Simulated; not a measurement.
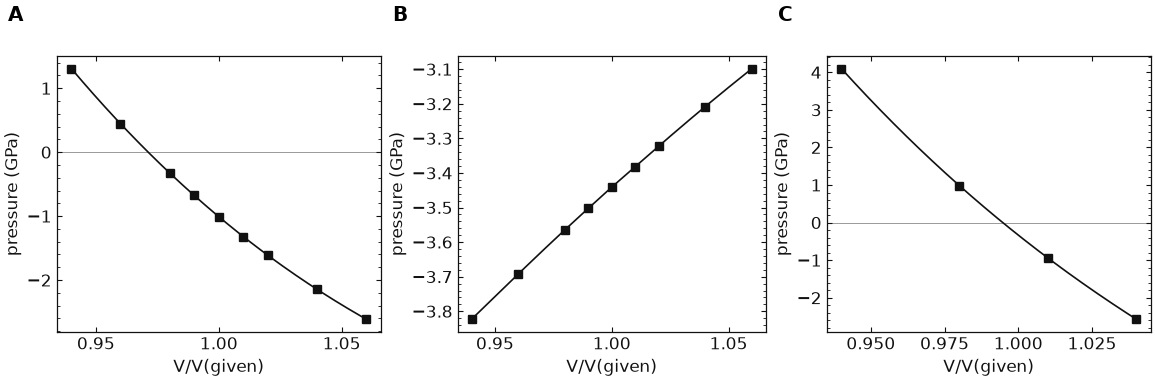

Each panel shows the pressure against V/V(given) for one of these solids: Bi, P6_3/mmc (No. 194), 105.5 Å³/atom; Bi₂Se₃, R-3m (No. 166), 28.4 Å³/atom; LiPb, R-3m (No. 166), 22.2 Å³/atom.

How it was computed, with an electronic-structure code: periodic Kohn-Sham DFT of a crystal at fixed atoms, scaled to the stated factor times the given cell; pressure positive in compression. Level: PBEsol, no spin-orbit coupling.

> Which panel belongs to which solid?

A is LiPb (pressure from −2.612 GPa to 1.308 GPa); B is Bi (pressure from −3.823 GPa to −3.098 GPa); C is Bi₂Se₃ (pressure from −2.571 GPa to 4.099 GPa).

For Bi, limits of the calculation: PAW files made with PBE; field gradient without spin-orbit coupling on heavy atoms; no gap: field gradients move with the k mesh; no spin-orbit coupling on heavy atoms; the volumes run don't bracket the minimum of the energy, so any equilibrium value is extrapolated; the atomic fractions, and in a volume scan the shape, are frozen while scaling, which makes layered, chain and framework solids too stiff.

For Bi₂Se₃, limits of the calculation: field gradient without spin-orbit coupling on heavy atoms; no spin-orbit coupling on heavy atoms; small gap, it may come from the mesh; the atomic fractions, and in a volume scan the shape, are frozen while scaling, which makes layered, chain and framework solids too stiff.

For LiPb, limits of the calculation: PAW files made with PBE; field gradient without spin-orbit coupling on heavy atoms; no gap: field gradients move with the k mesh; no spin-orbit coupling on heavy atoms; the atomic fractions, and in a volume scan the shape, are frozen while scaling, which makes layered, chain and framework solids too stiff.

Cost: 22 timed runs behind this (inputs of 2 to 5 atoms) took 4.2 to 19 s of wall time each (median 6.2 s), on 1 to 2 threads of Arm Neoverse V2. Launch command of the longest: `dft run input.yaml --threads 1 --pin off --max-ram 3072MiB --backend cpu --events-out ev --progress --plain --runs-dir out`. The hosts were shared with other jobs. The program was a development build.
